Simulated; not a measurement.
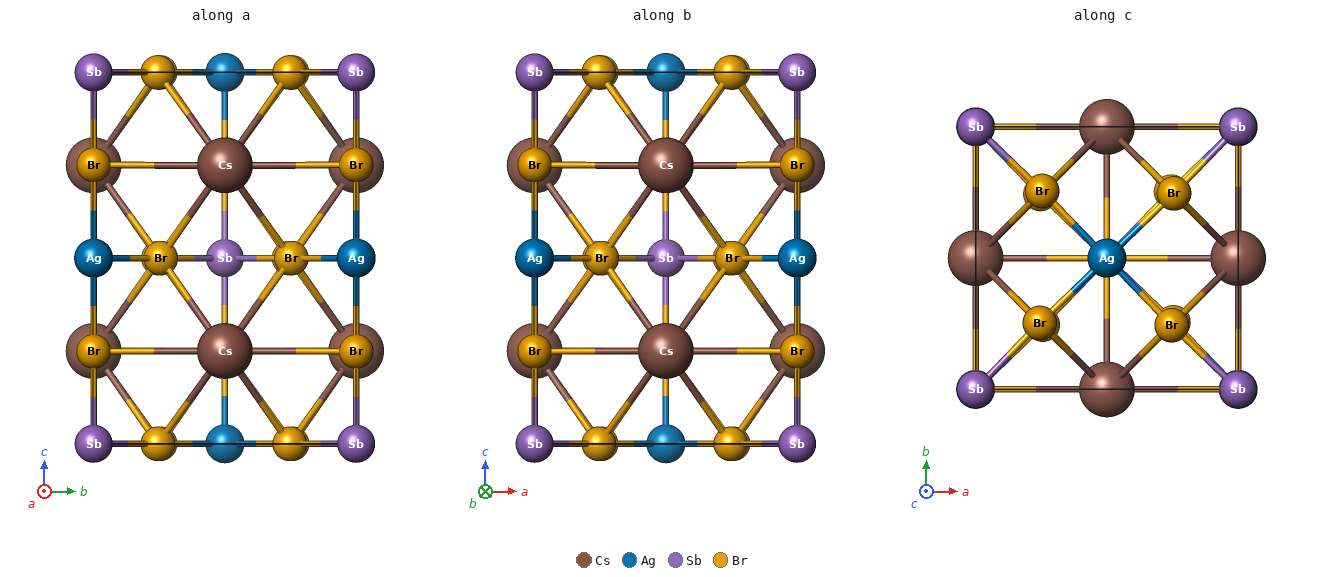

Ball-and-stick model, viewed along the a axis, along the b axis and along the c axis. The parallelepiped is the conventional unit cell.

Connected in the drawing: Ag–Br up to 3.44 Å, Br–Cs up to 4.73 Å, Br–Sb up to 3.37 Å (cut-off distances).

The composition is Cs2AgSbBr6.

**What are the neighbours of Sb?**

Each Sb has six Br in an octahedral arrangement.

**What is the dimensionality of the bonded network?**

The bonds build a three-dimensional framework.

Provenance: a structure listed in the Materials Project. The cell was then strained or its atoms displaced on purpose. A calculation with the program used it as input.

Time and hardware: the PBE single point behind this (10 atoms in its input) took 15 s of wall time on 2 threads of Arm Neoverse V1, with a peak memory of 0.78 GiB. The host was shared, and the program was a development build.
